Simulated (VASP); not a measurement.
**AlAs: 7 runs along one coordinate**

System: AlAs (F-43m, 2 atoms in the cell).
Method: Kohn-Sham DFT of a periodic cell, PBE, VASP PAW PBE potentials, recommended, no spin polarisation (VASP 6.6.1).

The 7 runs differ only in the geometry, by an even scaling of the cell at fixed fractional positions. The structure derives from an entry of the Crystallography Open Database.

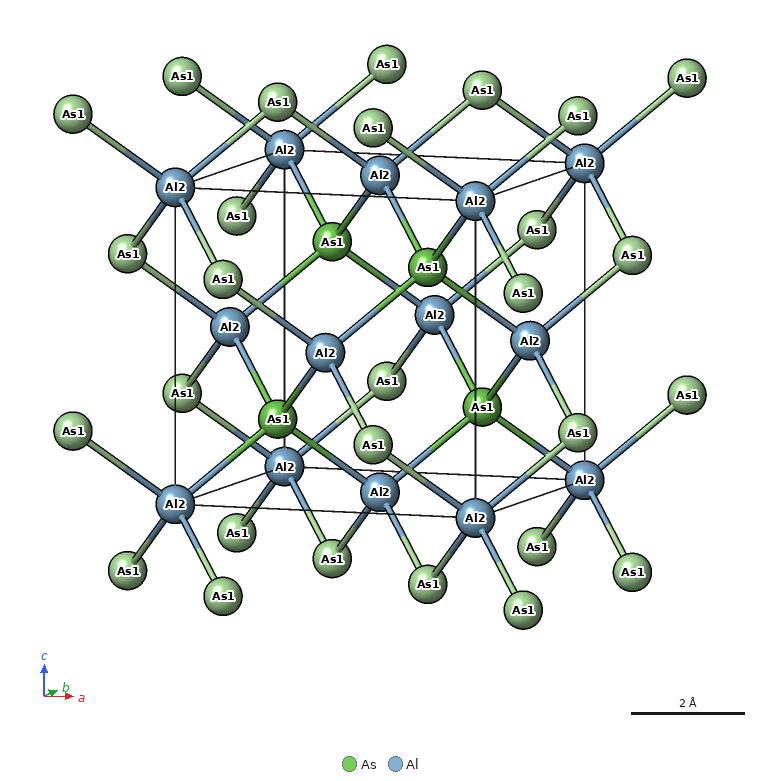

Figure 1. The structure of run 4 (ball-and-stick view of the cell 4 times as large as that of the calculation, set on its symmetry axes, seen slightly off an axis; neighbours outside the cell are drawn fainter; atoms are numbered from 1 in the order of the input).

### INCAR of run 4
```
PREC = Accurate
ENCUT = 520
EDIFF = 1E-7
ISMEAR = -1
SIGMA = 0.05
LREAL = F
LASPH = T
NELM = 100
ALGO = Normal
ISIF = 2
LWAVE = F
LCHARG = F
GGA = PE
NBANDS = 11
```

### KPOINTS of run 4
```
Automatic mesh
0
Gamma
  8 8 8
```

### POSCAR of run 4
```
AlAs
1.0
    0.0000000000      2.8304000000      2.8304000000
    2.8304000000      0.0000000000      2.8304000000
    2.8304000000      2.8304000000      0.0000000000
As Al
1 1
Direct
    0.7500000000      0.7500000000      0.7500000000
    0.0000000000      0.0000000000      0.0000000000
```

Command:
```bash
cat potpaw_PBE.64/As/POTCAR potpaw_PBE.64/Al/POTCAR > POTCAR
mpirun -np 1 vasp_std > vasp.out
```

Run 6 has the same physical settings and fractional positions; its lattice vectors (Å) are:
```
   0.000000    2.867646    2.867646
   2.867646    0.000000    2.867646
   2.867646    2.867646    0.000000
```

### Results, with one run withheld

| run | volume per atom (Å³) | free energy per atom, from the lowest run given (meV) | pressure (GPa) | gap on the mesh (eV) |
| --- | --- | --- | --- | --- |
| 1 | 21.314 | 51.59 | 8.32 | 1.32 |
| 2 | 21.768 | 30.97 | 6.28 | 1.36 |
| 3 | 22.221 | 15.85 | 4.44 | 1.40 |
| 4 | 22.675 | 5.69 | 2.77 | 1.43 |
| 5 | 23.128 | 0.00 | 1.27 | 1.47 |
| 6 | 23.582 | ? | ? | ? |
| 7 | 24.035 | 0.36 | −1.31 | 1.53 |

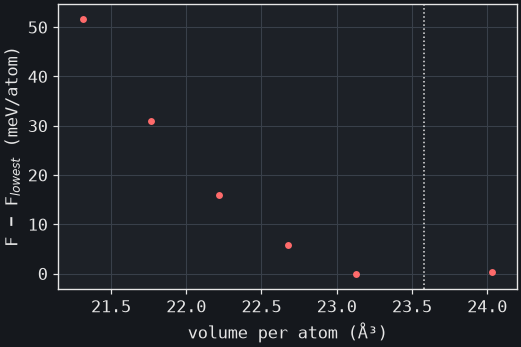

Figure 2. Free energy per atom of the runs given; the dotted line marks run 6.

What should run 6 give?

A cubic polynomial in V^(−2/3) (the Birch–Murnaghan form), fitted to the 6 runs given, misses them by at most 0.01 meV per atom. With x = V^(−2/3) − 0.12549 Å⁻², it reads F = 9.1566 + 5727.4 x + 7.6099e+05 x² + 6.7216e+05 x³ (meV per atom). At run 6 it gives −1.65 meV per atom, and the run itself gives −1.64. The slope of the fit gives a pressure −dF/dV of −0.09 GPa there, and the run prints −0.09 GPa. The fit has its minimum at 23.552 Å³ per atom, where V d²F/dV² gives 67.5 GPa: the bulk modulus at this level, since symmetry fixes the shape and the positions. The gap on the mesh goes, without turning, from 1.32 eV in run 1 to 1.53 eV in run 7; run 6 has 1.50 eV. These are gaps of this functional on this mesh, which can miss the band edges; they aren't the measured gap.

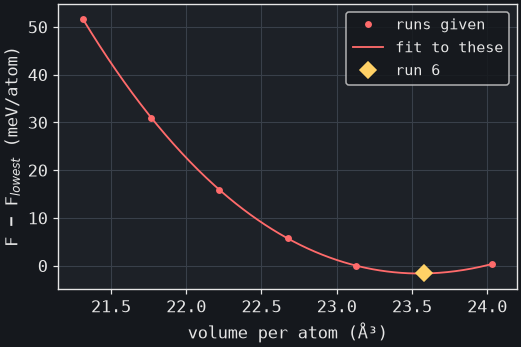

Figure 3. The fit and the withheld run.

### OSZICAR and lines of OUTCAR (run 6)
```
N       E                     dE             d eps       ncg     rms          rms(c)
DAV:   1     0.142993270289E+02    0.14299E+02   -0.29808E+03   638   0.544E+02
DAV:   2    -0.855805153636E+01   -0.22857E+02   -0.22080E+02   815   0.850E+01
DAV:   3    -0.959333247881E+01   -0.10353E+01   -0.10333E+01   818   0.184E+01
DAV:   4    -0.960196931055E+01   -0.86368E-02   -0.86362E-02   750   0.198E+00
DAV:   5    -0.960214269305E+01   -0.17338E-03   -0.17338E-03   776   0.266E-01    0.311E+00
DAV:   6    -0.941710425937E+01    0.18504E+00   -0.34498E-01   695   0.209E+00    0.180E+00
DAV:   7    -0.938718790879E+01    0.29916E-01   -0.16099E-01   728   0.156E+00    0.671E-01
DAV:   8    -0.938780533363E+01   -0.61742E-03   -0.11165E-02   698   0.487E-01    0.112E-01
DAV:   9    -0.938790990282E+01   -0.10457E-03   -0.42699E-04   770   0.116E-01    0.639E-02
DAV:  10    -0.938805685495E+01   -0.14695E-03   -0.20317E-04   708   0.754E-02    0.774E-03
DAV:  11    -0.938806033032E+01   -0.34754E-05   -0.22553E-05   757   0.197E-02    0.562E-03
DAV:  12    -0.938806039661E+01   -0.66295E-07   -0.19939E-06   728   0.702E-03    0.191E-03
DAV:  13    -0.938806061800E+01   -0.22138E-06   -0.22257E-07   772   0.245E-03    0.140E-03
DAV:  14    -0.938806059866E+01    0.19336E-07   -0.26899E-08   410   0.734E-04
   1 F= -.93880606E+01 E0= -.93880606E+01  d E =-.696926E-08
[... from OUTCAR:]
  free energy    TOTEN  =        -9.38806060 eV
  energy without entropy =       -9.38806059  energy(sigma->0) =       -9.38806060
 E-fermi :   4.3204     XC(G=0):  -8.8896     alpha+bet : -9.8813
  free  energy   TOTEN  =        -9.3880605987 eV
  energy  without entropy=       -9.3880605917  energy(sigma->0) =       -9.38806060
```

Wall-clock times with 2 atoms in the input: PBE single point, 10 s; PBE equation of state (6 runs), 14 to 18 s each. They ran on one MPI rank of Intel Xeon Platinum 8488C (Sapphire Rapids). This isn't a like-for-like benchmark. The hosts were shared with other jobs, which can slow a run.
